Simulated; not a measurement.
## Band-structure calculation of Al₂O₃

System: Al₂O₃ (R-3c, 10 atoms in the cell).
Method: DFT PBE, scalar-relativistic, plane waves, PAW, no spin polarisation.

The structure comes from a database or a generator, so it may or may not be a known phase.

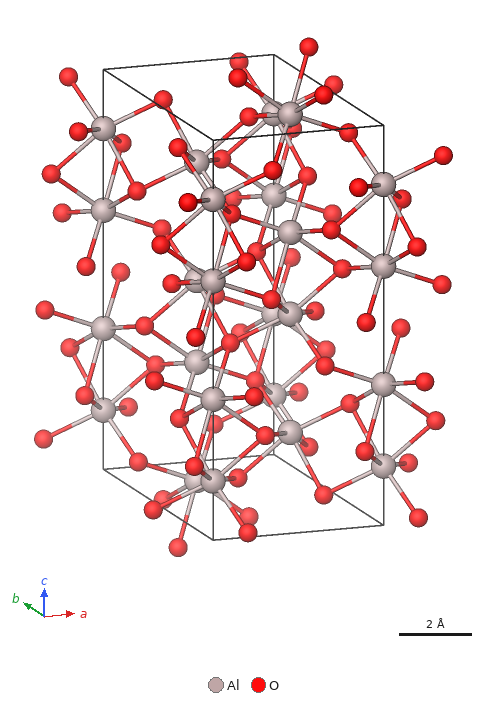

**Figure 1.** The structure as given in the input (ball-and-stick view of the cell 3 times as large as that of the calculation, set on its symmetry axes, seen at an oblique angle; bonded neighbours outside the cell are drawn too). An atom can appear more than once, as a periodic image. Near neighbours in the periodic cell (some may lie outside the picture): Al has 6 O at 1.87 to 1.99 Å; O has 4 Al at 1.87 to 1.99 Å.

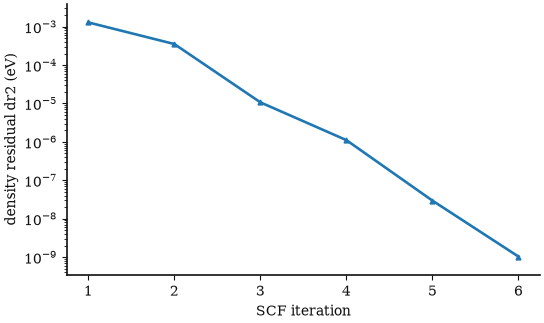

**Figure 2.** Convergence of the self-consistent field: density residual dr2 against the SCF iteration. The residual falls at every step.

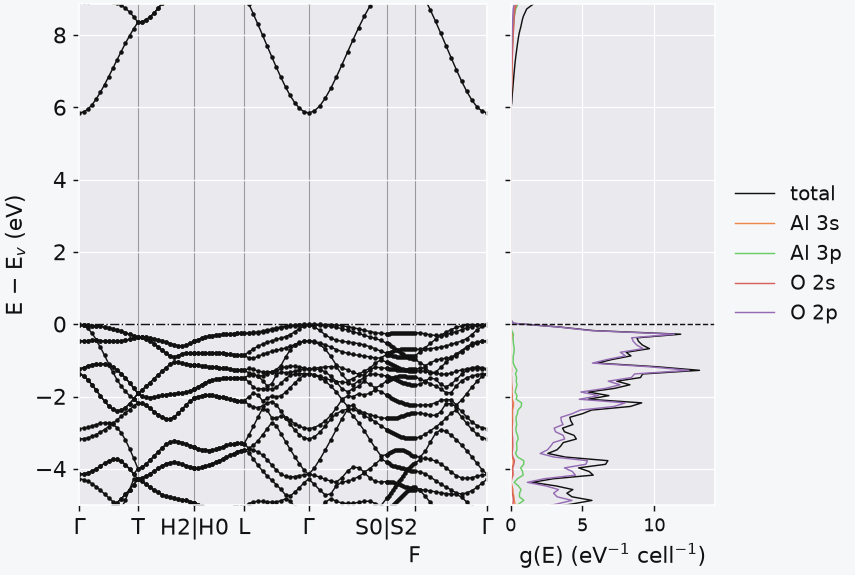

**Figure 3.** Band structure along Γ–T–H2|H0–L–Γ–S0|S2–F–Γ and density of states (projected on Löwdin-orthogonalised atomic shells), with energies from the valence-band top. There is a gap of 5.85 eV on this path, direct, at Γ.

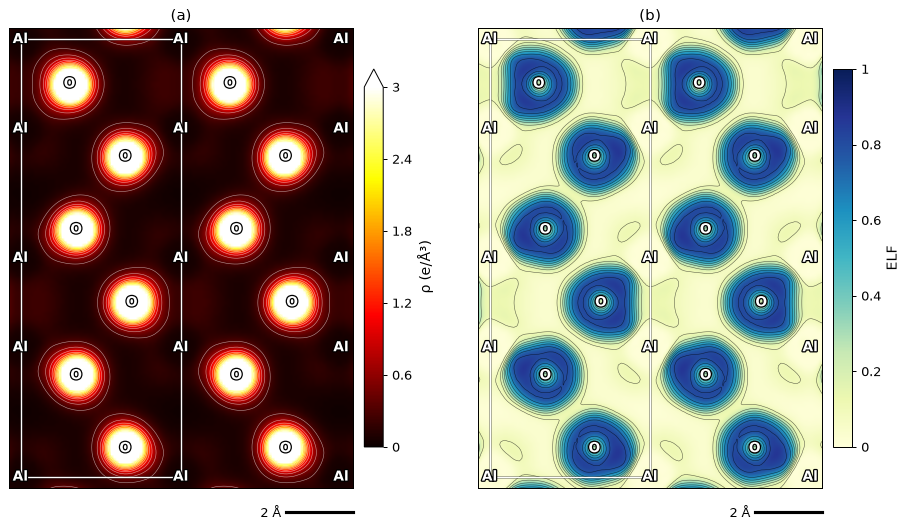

**Figure 4.** (a) valence electron density; (b) electron localisation function on the (010) plane of the conventional cell. Atoms in the plane: Al and O. Al–O (1.87 Å): ρ at the midpoint is about 0.63 e/Å³; the ELF is about 0.80 at the midpoint. Al–O (1.99 Å): ρ at the midpoint is about 0.49 e/Å³; the ELF is about 0.75 at the midpoint. Away from the nuclei the density in this plane falls to 0.03 e/Å³ at its lowest. The fields are those of the smooth PAW valence density.

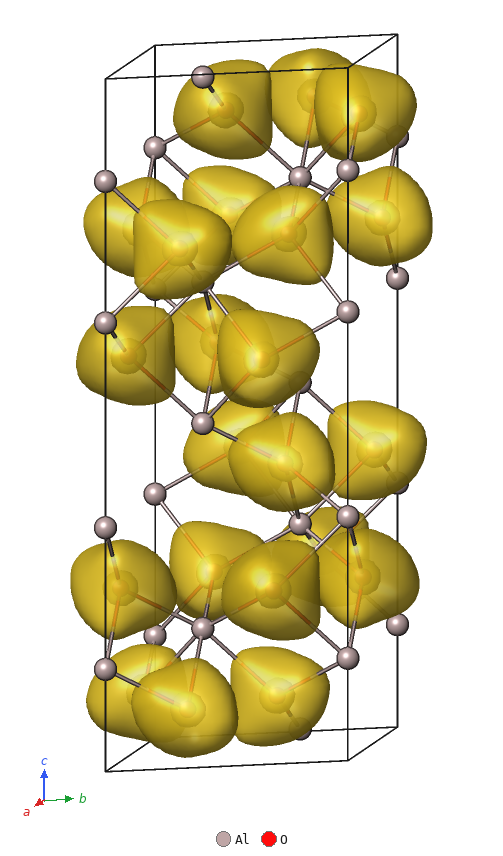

**Figure 5.** Isosurface of the electron localisation function at 0.65 (yellow), seen slightly off an axis. Core shells and regions of very low density are left out. Sticks mark near contacts. The outline is the cell set on symmetry axes. Profiles from the grid: Al–O (1.87 Å): the ELF is about 0.80 at the midpoint. Al–O (1.99 Å): the ELF is about 0.75 at the midpoint.

The input that produced these results follows, with the program's output.

Input
```yaml
crystal:
  lattice:
    - [2.404441006, 1.388204662, 4.3746680506]
    - [-2.404441006, 1.388204662, 4.3746680506]
    - [0.0, -2.7764093241, 4.3746680506]
  atoms:
    - { symbol: Al, position: [0.3521453372, 0.3521453372, 0.3521453372] }
    - { symbol: Al, position: [0.1478546628, 0.1478546628, 0.1478546628] }
    - { symbol: Al, position: [0.6478546628, 0.6478546628, 0.6478546628] }
    - { symbol: Al, position: [0.8521453372, 0.8521453372, 0.8521453372] }
    - { symbol: O, position: [0.5561721818, 0.9438278182, 0.25] }
    - { symbol: O, position: [0.25, 0.5561721818, 0.9438278182] }
    - { symbol: O, position: [0.9438278182, 0.25, 0.5561721818] }
    - { symbol: O, position: [0.4438278182, 0.0561721818, 0.75] }
    - { symbol: O, position: [0.75, 0.4438278182, 0.0561721818] }
    - { symbol: O, position: [0.0561721818, 0.75, 0.4438278182] }
basis:
  ecutwfc: 420
kpoints:
  mp_grid: { grid: [6, 6, 6] }
  band_path:
    path:
      - [[0.0, 0.0, 0.0], [0.5, 0.5, 0.5], [0.76620196, 0.23379804, 0.5]]
      - [[0.5, -0.23379804, 0.23379804], [0.5, 0.0, 0.0], [0.0, 0.0, 0.0], [0.36689902, -0.36689902, 0.0]]
      - [[0.63310098, 0.0, 0.36689902], [0.5, 0.0, 0.5], [0.0, 0.0, 0.0]]
    npoints: 14
hamiltonian:
  xc: pbe
scf:
  occupations: { method: gaussian, width: 0.02 }
  n_extra_bands: 25
output:
  forces: true
  stress: true
  eigenvalues: true
  populations: true
  dos: { projected: true, de: 0.02, nscf_kmesh: { grid: [9, 9, 9] } }
  bader: true
  write_density: true
  write_potential: true
  elf: true
  volumetric_format: npy
```

Run as:
```bash
dft run input.yaml --threads 1 --pin off --max-ram 2560MiB --backend cpu --events-out ev --progress --plain --runs-dir out
```

Log
```
scf.n_extra_bands = 25 over 24 filled bands (N_el = 48.0): the run solves 49 bands
Engine: dft, x86_64-unknown-linux-gnu
Pseudopotentials: kind: paw
Pseudopotential: Al, paw, valence charge 3, recommended cutoff 420 eV (normal), Al.paw
Pseudopotential: O, paw, valence charge 6, recommended cutoff 420 eV (normal), O.paw
Functional definition: PBE
  parameter kappa = 0.804
  parameter beta = 0.06672455060314922
  exchange = pbe_x(kappa = kappa, mu = beta*pi^2/3)
  correlation = pbe_c(beta = beta)
Crystal: 10 atoms, lattice volume = 87.612 Å³
Basis set: ecut = 420 eV, 1707 PW (Γ), exchange–correlation on 72×72×72 points (8 copies of the dense FFT grid, shifted against one another)
Bands: 49, of which v1, the nominal top of the filled ones, is band 24 counted from 1 (23 counted from 0)
Symmetry: 12 space group operations
Space group: R-3c (ITA 167), of the structure as read, at distance tolerance 4.4e-5 Å
k-points: 32 of 216
Non-local potential: Al, projectors of the file, l = 0: 2, l = 1: 2, l = 2: 1
Non-local potential: O, projectors of the file, l = 0: 2, l = 1: 2, l = 2: 1
PAW form: soft (Blöchl's): semilocal exchange-correlation on the pseudo side does not see the compensation charge
PAW one-centre angular grid: Al, 110 points (default); XC on 64 Gauss nodes
PAW one-centre angular grid: O, 110 points (default); XC on 64 Gauss nodes
Initial density: superposition of atomic densities (neutral atoms: chi_scale 0, normalization atom), corrected by the library's trained network
Initial wavefunctions: pseudopotential atomic-orbital guess
Functional: x = pbe(κ = 0.804, μ = 0.2195149727645171), c = pbe(β = 0.06672455060314922)
SCF iter   1: F=—  HF=-5569.607306 eV  |F-HF|=—  |Δ(HF+E_count)|=         —  Δρ=1.67e-3  dr2=1.29e-3  ethr=1.77e-3  ⟨swp⟩=5.9  Hψ=7593  notcnv=0  defer=173
preconditioner: auto → Resta (q_TF=auto, 2.468 Å⁻¹)  ε∞=2.8  [insulator: Δε(μ)=5.840 eV  Ē_g=20.592 eV  σ=0.020 eV  W_gap=1.00  n_scr=20 (ndim 8)  ℏωp=27.5 eV  f_vac=0.000  D(μ)=0.00/eV (n_scr^D=0)  ε∞_Penn≈2.8]
SCF iter   2: F=—  HF=-5569.608248 eV  |F-HF|=—  |Δ(HF+E_count)|=   9.42e-4  Δρ=9.10e-4  dr2=3.53e-4  ethr=2.68e-6  ⟨swp⟩=2.0  Hψ=2732  notcnv=0  defer=547
SCF iter   3: F=—  HF=-5569.608854 eV  |F-HF|=—  |Δ(HF+E_count)|=   6.06e-4  Δρ=1.57e-4  dr2=1.07e-5  ethr=7.35e-7  ⟨swp⟩=2.0  Hψ=1727  notcnv=0  defer=547
SCF iter   4: F=—  HF=-5569.608887 eV  |F-HF|=—  |Δ(HF+E_count)|=   3.32e-5  Δρ=4.31e-5  dr2=1.11e-6  ethr=2.23e-8  ⟨swp⟩=2.2  Hψ=1608  notcnv=0  defer=547
iter 5 did not close the SCF: its close was put off for the readings that it lacked (scf_convergence_deferred on its scf_iter line)
SCF iter   5: F=-5569.608888 eV  HF=-5569.608888 eV  |F-HF|=7.97e-9  |Δ(HF+E_count)|=   9.90e-7  Δρ=7.03e-6  dr2=2.95e-8  ethr=2.31e-9  ⟨swp⟩=2.3  Hψ=1715  notcnv=0  defer=547
SCF iter   6: F=-5569.608888 eV  HF=-5569.608888 eV  |F-HF|=2.09e-11  |Δ(HF+E_count)|=   1.37e-8  Δρ=1.30e-6  dr2=1.03e-9  ethr=6.15e-11  ⟨swp⟩=12.8  Hψ=10981  notcnv=0
SCF 1 converged in 6 iterations: F = -5569.608888 eV  dr2 = 1.03e-9
  greatest PAW one-centre occupation: 0.858 electrons in one spin orbital (limit 2), on the O atom at site 9 (counted from 0), in its partial waves of l = 0
NSCF: frozen V_eff on 101 k-points
NSCF: frozen V_eff on 85 k-points
SCF converged after 6 iterations
Free energy (F): -5569.608888 eV
Harris-Foulkes:  -5569.608888 eV  (|F-HF|=2.09e-11)
Internal energy: -5569.608888 eV  (E = F + TS)
E sigma→0 (E₀):  -5569.608888 eV
Fermi energy:    10.283271 eV
--- Per-component energies (eV) ---
  E_band       = 52.907940
  E_kinetic    = 1178.320778
  E_local      = -2008.542333  (includes V_loc(G=0)·N_el)
  E_nonlocal   = 323.388536
  E_hartree    = 743.840230
  E_xc         = -612.287989
  E_vxc        = -695.384424  (∫ρ·V_xc dr)
  E_paw        = -2820.977393  (= ΣΔE_a)
  E_vpaw       = -232.569270  (= ΣTr[D̂ρ^β])
  E_aug_tail   = 0.015143  (compensation charges beyond the density's cutoff)
  E_ewald      = -2373.365860
  E_smearing   = -0.000000  (= −TS)
  E_closure    = 0.000000  (closes the sum)
  Σ components = -5569.608888   (vs F -5569.608888, Δ=0.00e0)
--- Forces (eV/Å), atoms counted from 1 ---
  atom   1  Al     0.00000000    -0.00000000     0.00060249
  atom   2  Al     0.00000000     0.00000000    -0.00060249
  atom   3  Al    -0.00000000     0.00000000    -0.00060249
  atom   4  Al    -0.00000000    -0.00000000     0.00060249
  atom   5  O      0.00029151    -0.00000000     0.00000000
  atom   6  O     -0.00014575     0.00025245     0.00000000
  atom   7  O     -0.00014575    -0.00025245    -0.00000000
  atom   8  O     -0.00029151    -0.00000000    -0.00000000
  atom   9  O      0.00014575    -0.00025245    -0.00000000
  atom  10  O      0.00014575     0.00025245     0.00000000
  max |Σ_I F_I| component: 9.22e-18 eV/Å
--- Stress (GPa, compression-positive) ---
       -0.009371       0.000000      -0.000000
        0.000000      -0.009371      -0.000000
       -0.000000      -0.000000      -0.004383
  P = ⅓ Tr σ = -0.0077 GPa (-0.077 kbar)
--- Band table (eV; the first three rows and the last of 32) ---
  k-point 0: bands = ["-11.6328", "-9.4210", "-9.1596", "-9.1596", "-8.8581", "-8.8581", "0.6272", "1.5883", "1.9866", "1.9866", "3.0748", "3.2034", "3.2034", "4.1841", "4.4724", "5.9876", "5.9876", "6.1257", "6.1257", "6.8985", "6.8985", "7.3277", "7.3277", "7.3586", "13.2079", "16.2811", "17.7487", "18.6438", "18.6438", "18.7945", "19.5269", "19.5269", "19.6173", "20.5151", "21.6994", "21.6994", "21.8481", "21.8481", "21.8739", "22.8893", "23.0091", "25.3857", "25.3857", "25.7653", "25.7653", "27.0561", "27.0988", "27.1971", "27.3672"]
  k-point 1: bands = ["-11.4956", "-9.4902", "-9.2350", "-9.1852", "-8.9224", "-8.8679", "0.7754", "1.3610", "1.8037", "2.5518", "2.5802", "3.1413", "4.0391", "4.7108", "4.7522", "5.5175", "5.8839", "6.0211", "6.1880", "6.5202", "6.7150", "7.0329", "7.2914", "7.3160", "13.8435", "16.7748", "17.3529", "18.3175", "18.3406", "18.6500", "19.6308", "19.7565", "20.0587", "20.0724", "21.4766", "21.5523", "21.6146", "21.8021", "22.0445", "22.6403", "22.8808", "24.7896", "25.4121", "25.6637", "25.8395", "25.9507", "26.2140", "27.2231", "27.5856"]
  k-point 2: bands = ["-11.1063", "-9.9229", "-9.2107", "-9.1833", "-9.0582", "-8.9286", "0.9630", "1.4104", "1.6309", "2.4463", "3.2050", "3.6546", "4.4095", "5.0370", "5.1478", "5.2528", "5.5713", "5.7016", "5.9653", "6.0418", "6.5572", "6.8427", "7.1527", "7.1909", "15.1603", "16.8805", "17.2558", "17.5560", "18.0582", "18.6011", "19.4250", "19.5889", "20.0522", "20.6162", "20.7206", "20.8008", "21.4698", "22.0495", "22.2480", "22.4367", "23.0374", "23.3745", "24.2537", "24.9667", "25.5077", "26.4515", "26.8124", "27.3451", "27.8663"]
  k-point 31: bands = ["-10.6808", "-10.6808", "-9.0265", "-9.0265", "-9.0265", "-9.0265", "1.9030", "1.9030", "3.0672", "3.0672", "3.0672", "3.0672", "3.3627", "3.3627", "5.1862", "5.1862", "5.4419", "5.4419", "5.4419", "5.4419", "7.0067", "7.0067", "7.0067", "7.0067", "15.7146", "15.7146", "18.2280", "18.2280", "19.4489", "19.4489", "19.8415", "19.8415", "19.8415", "19.8415", "21.5633", "21.5633", "21.5633", "21.5633", "22.1148", "22.1148", "23.1928", "23.1928", "24.4817", "24.4817", "24.4817", "24.4817", "28.3647", "28.3647", "28.6751"]
--- Löwdin populations: 10 sites ---
  site symbol       q [e]
     0     Al      1.7163
     1     Al      1.7163
     2     Al      1.7163
     3     Al      1.7163
     4      O      6.7937
     5      O      6.7937
     6      O      6.7937
     7      O      6.7937
     8      O      6.7937
     9      O      6.7937
  spilling = 0.007768 (of n_electrons = 48.000000)
--- Bader charges: 10 sites ---
  site symbol  charge [e]  shift [e]
     0     Al      2.5460     0.0016
     1     Al      2.5460     0.0016
     2     Al      2.5460     0.0016
     3     Al      2.5460     0.0016
     4      O     -1.6973     0.0011
     5      O     -1.6973     0.0011
     6      O     -1.6973     0.0011
     7      O     -1.6973     0.0011
     8      O     -1.6973     0.0011
     9      O     -1.6973     0.0011
  estimated error of the sums over rays = 3.3e-4 e
```

File populations.tsv
```
# site	symbol	l	j	q
# orbitals = lowdin
# n_electrons = 48.000000
# spilling = 0.007768
0	Al	0_3S	-	0.489894
0	Al	1_3P	-	1.226393
1	Al	0_3S	-	0.489894
1	Al	1_3P	-	1.226393
2	Al	0_3S	-	0.489894
2	Al	1_3P	-	1.226393
3	Al	0_3S	-	0.489894
3	Al	1_3P	-	1.226393
4	O	0_2S	-	1.620017
4	O	1_2P	-	5.173644
5	O	0_2S	-	1.620017
5	O	1_2P	-	5.173644
6	O	0_2S	-	1.620017
6	O	1_2P	-	5.173644
7	O	0_2S	-	1.620017
7	O	1_2P	-	5.173644
8	O	0_2S	-	1.620017
8	O	1_2P	-	5.173644
9	O	0_2S	-	1.620017
9	O	1_2P	-	5.173644
```

Summary

```tsv
quantity	value
outcome	converged
space group (tolerance 0.01 Å)	R-3c (167)
electrons treated	48
free energy	−5569.6089 eV
Fermi energy	10.283 eV
gap on the k-point mesh	5.85 eV
gap on the band path	5.85 eV
pressure	−0.01 GPa
largest force (length of the vector)	0.001 eV/Å
hardware	1 thread of Intel Xeon @ 2.50GHz (Skylake/Cascade Lake), 189 GiB of memory available, shared host
wall time	4.9 min
peak memory	0.51 GiB
```
